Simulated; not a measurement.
System: CdI2.

```
I Cd
1.0
     4.24400    0.00000    0.00000
    -2.12200    3.67541    0.00000
     0.00000    0.00000    6.85900
I Cd
2 1
Direct
  0.66390 0.31417 0.75474
  0.33785 0.66536 0.24795
  0.00202 0.98668 0.99374
```

Space group P1; changed on purpose from its base cell (atoms moved at random by about 0.05 A); not relaxed (largest force 0.4 eV/Å); computed pressure about 2 GPa in this cell.

All numbers below come from an electronic-structure code, Kohn-Sham DFT of a periodic cell, PBE, built-in PAW.

What will maps of the valence pseudo-density and electron localisation function show?

Cd–I (2.94 Å): ρ at the midpoint is about 0.28 e/Å³; the ELF is about 0.45 at the midpoint and 0.15 at its lowest between the atoms.

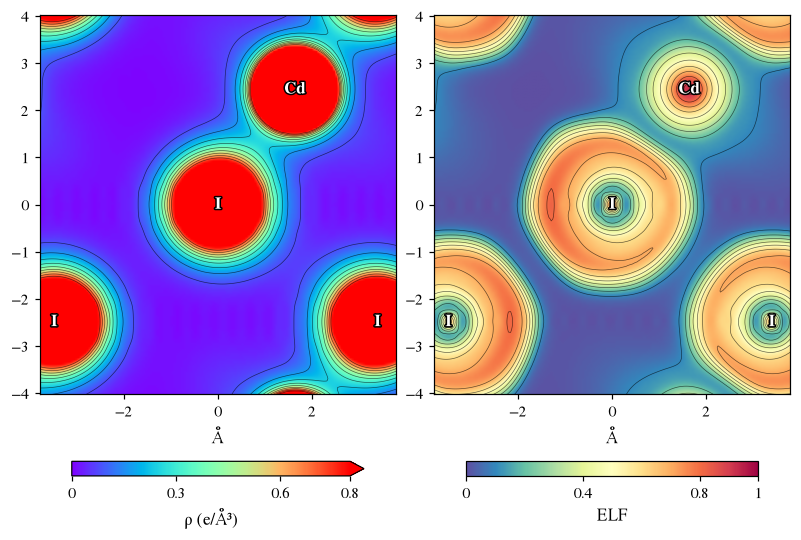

Computed valence pseudo-density and electron localisation function on the (110) plane of the conventional cell, in this order. 

The density is the valence pseudo-density of a PAW calculation; it isn't the true density close to the nuclei.

Run time: the PBE single point behind this (3 atoms in its input) took 22 s of wall time on 2 threads of Arm Neoverse V1, with a peak memory of 0.52 GiB. The host was shared with other jobs. The program was a development build.
